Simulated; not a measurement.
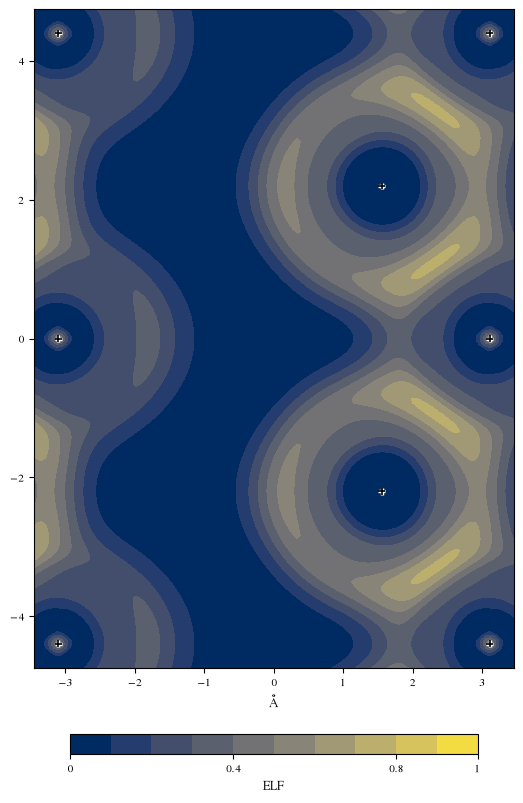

The electron localisation function on a plane through atoms (crosses mark nuclei in the plane).

The calculation used DFT PBE, scalar-relativistic, plane waves, PAW.

Candidates:
A. Ga3Se, a = 4.43 Å, b = 4.43 Å, c = 4.43 Å, α = 90.00°, β = 90.00°, γ = 90.00°. Space group Pm-3m; a cell that goes back to a database of computed crystals (as listed there, or changed since), not necessarily the ambient phase; computed without spin polarisation.
B. AlNi, a = 2.89 Å, b = 2.89 Å, c = 2.90 Å, α = 90.00°, β = 90.00°, γ = 90.00°. Space group P4/mmm; a cell that goes back to a database of computed crystals (as listed there, or changed since), not necessarily the ambient phase; computed without spin polarisation.
C. GaSb, a = 6.21 Å, b = 6.21 Å, c = 6.21 Å, α = 90.00°, β = 90.00°, γ = 90.00°. Space group F-43m.

**Which system is this?**

Candidate C: GaSb on the (101) plane of the conventional cell, which holds Ga and Sb. Ga–Sb (2.69 Å): the ELF peaks at about 0.70 between the atoms.

Wall times: PBE single point (4 atoms), 12 s on one thread; PBE cell relaxation (2 runs, 2 atoms), 9.5 to 80 s each on 1 to 2 threads. They ran on various AMD EPYC, Arm Neoverse and Intel Xeon processors. The times give a sense of scale, and aren't a controlled comparison. The hosts were shared, and the program was a development build.
